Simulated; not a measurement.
# Calculations on Rh

### Relaxation

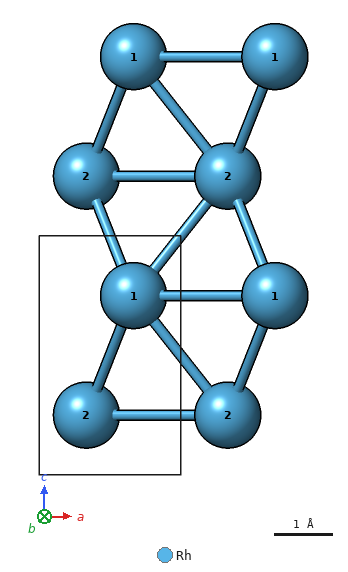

Starting structure of solid Rh (set up in P6_3/mmc). A ball-and-stick model of the cell of the calculation, repeated 2 × 1 × 2 with one cell outlined, seen along the b axis.

Case: biaxial strain in the a-b plane of +6.0 %; c and atoms relaxed.

Computed with an electronic-structure code, DFT PBEsol, scalar-relativistic, plane waves, PAW.

Input
```yaml
crystal:
  lattice:
    - [2.8500602498, 0.0, 0.0]
    - [-1.4250301249, 2.4682245786, 0.0]
    - [0.0, 0.0, 4.1731755152]
  atoms:
    - { symbol: Rh, position: [0.6666666667, 0.3333333333, 0.75] }
    - { symbol: Rh, position: [0.3333333333, 0.6666666667, 0.25] }
basis:
  ecutwfc: 420
kpoints:
  mp_grid: { grid: [24, 24, 12] }
hamiltonian:
  xc: pbesol
scf:
  occupations: { method: gaussian, width: 0.1 }
output:
  forces: true
  stress: true
  eigenvalues: true
  write_density: true
  write_potential: true
  elf: true
  volumetric_format: npy
relax:
  adjacent_minimum: "off"
  f_tol: 0.008
  max_steps: 40
  cell: { stress_tol: 0.015, fix: [a, b, gamma] }
```

Launched with:
```bash
dft run input.yaml --threads 1 --pin off --max-ram 2560MiB --backend cpu --events-out ev --progress --plain --runs-dir out
```

### What does the optimiser find from here?

The atoms keep their places relative to the cell (all moves are under 0.005 Å). The drawn cell changes as follows: a = b unchanged at 2.850 Å, c 4.173 → 4.128 Å (−1.1 %); the volume changes by −1.1 %. Some distances before and after: Rh1–Rh2 2.657 → 2.640 Å. The space group stays P6_3/mmc (No. 194). The energy falls by 4.8 meV per cell of the calculation in 3 accepted moves (4 points after the start). All forces vanish by symmetry, so only the cell relaxes. Pressure: −16.35 GPa at the start and −13.56 GPa at the end. The SCF was repeated once at an unchanged geometry on a basis and grid sized afresh for the cell, which shifted the energy by 0.2 meV per cell of the calculation at most.

The end point in the same view:

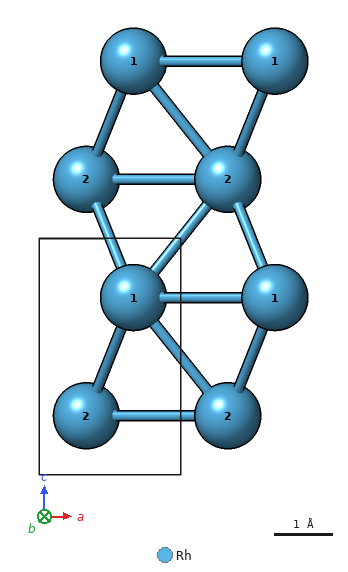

### Relaxation

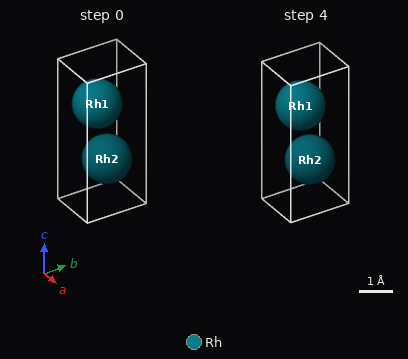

The structure of a crystal of Rh (set up in P6_3/mmc) (coarse preliminary run) before (left) and after (right) a relaxation, at one scale.

The picture is a spheres-only view of the cell of the calculation, seen from a free direction.

Theory: DFT PBEsol, scalar-relativistic, plane waves, PAW. (plane-wave cutoff 420 eV; k-point mesh 12 × 12 × 4; occupations gaussian; smearing width 0.1 eV; no spin polarisation; cell and atoms relaxed; force threshold 0.05 eV/Å; at most 80 steps)

Summarise the run.

Answer. The energy falls by 72.8 meV per cell of the calculation in 2 accepted moves (4 points after the start). All forces vanish by symmetry, so only the cell relaxes. The pressure goes from −14.20 to 0.27 GPa. The line search rejected the trial step at point 1 of the run, counted from 0. The SCF was repeated once at an unchanged geometry on a basis and grid sized afresh for the cell, which shifted the energy by 0.9 meV per cell of the calculation at most. The atoms keep their places relative to the cell (all moves are under 0.005 Å). The drawn cell changes as follows: a = b 2.731 → 2.682 Å (−1.8 %), c 4.428 → 4.338 Å (−2.0 %); the volume changes by −5.5 %. Among the contacts that change: Rh1–Rh2 2.718 → 2.665 Å, Rh1–Rh1 2.731 → 2.682 Å. The space group stays P6_3/mmc (No. 194).

### A change

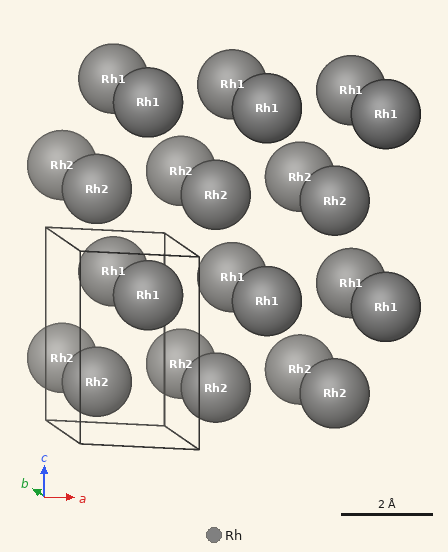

This is a crystal of Rh (set up in P6_3/mmc). A spheres-only model of the cell of the calculation, repeated 3 × 2 × 2 with one cell outlined, seen slightly off an axis.

Level of theory: DFT PBEsol, scalar-relativistic, plane waves, PAW. Set-up: plane-wave cutoff 420 eV; k-point mesh 24 × 24 × 12; occupations gaussian; smearing width 0.1 eV; no spin polarisation.

The variant: Biaxial strain in the a–b plane, −6.0 %, is applied. The c axis and the atoms are relaxed.

What is the effect?

Answer. It costs 197 meV per atom. Pressure: 0.0 GPa before, 30.5 GPa after. The principal stresses (compression positive) are 0.0 GPa along c and 45.8 GPa across it. The volume changes by −7.1 %, with a = b 2.689 → 2.527 Å (−6.0 %), c 4.329 → 4.549 Å (+5.1 %). The atoms keep their places relative to the cell (all moves are under 0.005 Å). Near-neighbour distances before and after: Rh–Rh 2.689 → 2.527 Å, Rh–Rh 2.664 → 2.702 Å. The space group stays P6_3/mmc (No. 194).

The changed structure in the same view:

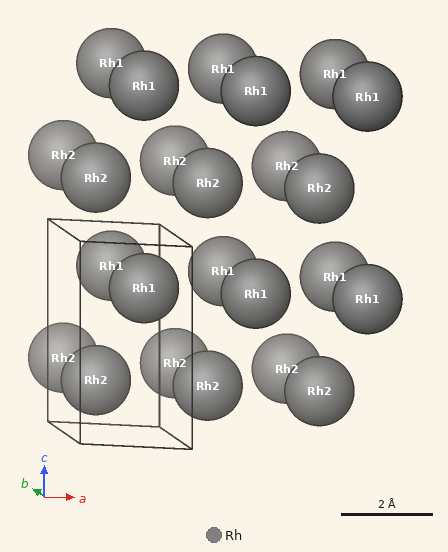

Wall times with 2 atoms in the input, where recorded: PBEsol single point, 3.3 s; PBEsol cell relaxation (3 runs), 3 to 69 s each. They ran on one thread of various AMD EPYC and Arm Neoverse processors. This isn't a like-for-like benchmark. The hosts were shared, so the times are rough. The program was a development build.
